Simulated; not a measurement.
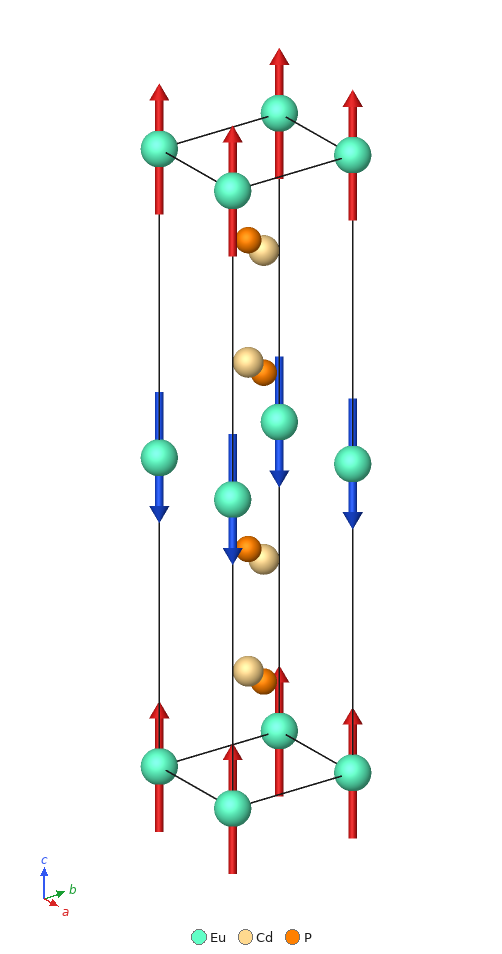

The structure above is drawn in spheres-only style and viewed slightly off an axis. The wireframe shows the simulation cell. Arrows are the site magnetic moments above 0.25 μB (those induced on non-metal atoms are left out); longer means larger, and red and blue are up and down (without spin-orbit coupling the axis itself is arbitrary).

This is the state reached for EuCd$_{2}$P$_{2}$. Results below were computed with an electronic-structure code, DFT PBE, scalar-relativistic, plane waves, PAW; the settings were plane waves up to 420 eV, an 8×8×2 sampling of the Brillouin zone, Gaussian smearing of 0.05 eV, collinear spins.

**Name the magnetic order and give the moments.**

Antiferromagnetic (within this cell). Site moments: 1 Eu +6.8 μB and 1 Eu −6.8 μB. The net spin moment of the whole cell is 0.0 μB.

The initial geometry was a structure listed in the Materials Project. Earlier steps of the study, as a rule a relaxation of our own, may have changed the cell and positions, so they can lie some per cent off the listed ones. It went into a calculation with the program.

Cost: the PBE single point behind this (10 atoms in its input) took 21 s of wall time on 4 threads of Arm Neoverse V1, with a peak memory of 1.1 GiB. The command was `dft run input.yaml --threads 4 --pin off --max-ram 7168MiB --backend cpu --events-out ev --progress --plain --runs-dir out`. The host was shared with other jobs. The program was a development build.
